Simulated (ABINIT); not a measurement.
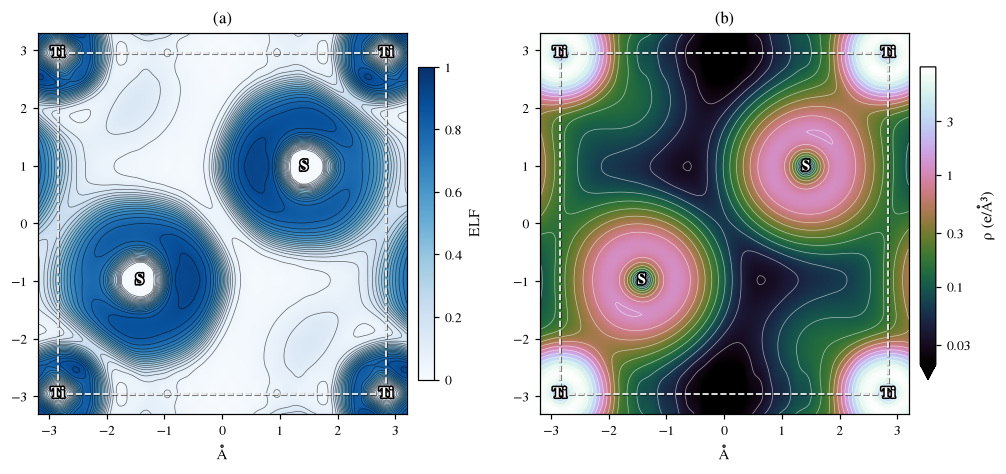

Figure. TiS2. (a) electron localisation function; (b) valence charge density (pseudo) on the (110) plane of the conventional cell.

Space group P-3m1.

Computed with Kohn-Sham DFT of a periodic cell, PBE, PseudoDojo NC SR PBE v0.4.1 standard (ABINIT 10.8.3).

Q: Interpret the plot.

A: The section cuts through Ti and S sites.
Ti–S (2.43 Å): ρ is about 0.47 e/Å³ halfway; the ELF peaks at about 0.85 in the valence shell of S, 0.8 Å from its nucleus, and is about 0.50 at the midpoint.
Between the atoms the lowest density in this plane is 0.01 e/Å³.
The features right at Ti lie inside the core regions, where the map follows smoothed inner orbitals and isn't to be read closely.

A run of the PBE single point behind this (3 atoms in its input) took 17 s on 4 MPI ranks of Arm Neoverse V2. Command: `mpirun --bind-to none -np 4 abinit run.abi > log 2>&1`. The host was shared with other jobs.
